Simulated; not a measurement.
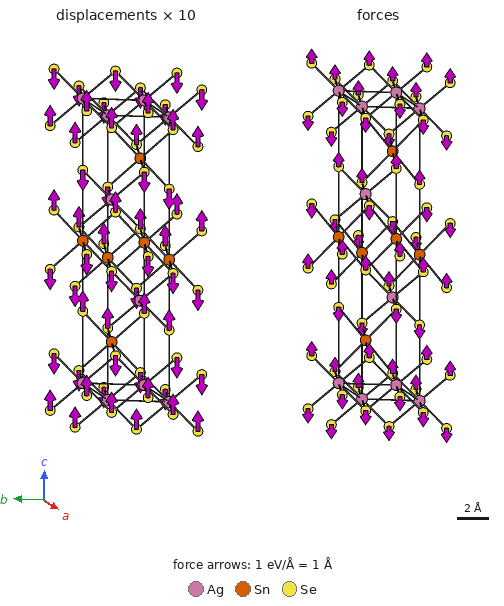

Left: a symmetric starting cell of AgSnSe2, with purple arrows for the displacements applied to it (without the part that the change of the cell carries along). Right: the displaced structure with the computed forces. Besides, the cell is strained by +2.7 % along c and −6.3 % across it (volume −9.7 %). Style: ball-and-stick. Shown: the conventional cell (3 times the calculation's cell), from a free direction. Lengths and directions refer to the drawn axes.

Level of theory: DFT PBEsol, scalar-relativistic, plane waves, PAW. Settings: plane-wave cutoff 420 eV; k-point mesh 12 × 12 × 12; occupations gaussian; smearing width 0.1 eV; no spin polarisation.

Where do the forces point?

Answer. The Se atoms are displaced by 0.15 Å relative to the cell. No relaxation follows. The starting cell wasn't computed here and needn't be at equilibrium, so the pressure needn't be due to the change alone. The pressure is 5.7 GPa (not all of it need come from the change, since the unchanged cell can be under pressure at this level too). The principal stresses (compression positive) are 1.3 GPa along c and 8.0 GPa across it. The largest forces, 1 eV/Å, act on 2 Se atoms of the calculation's cell. The forces point straight back along the displacements (cosine −1.00). Among the bonded contacts that change: Ag–Se 2.822 → 2.644 Å. The space group stays R-3m (No. 166).

The PBEsol single point behind this (4 atoms in its input) took 66 s of wall time on one thread (processor not recorded). Command: `dft run input.yaml --threads 1 --pin off --max-ram 1331MiB --backend cpu --events-out ev --progress --plain --runs-dir out`. The program was a development build.
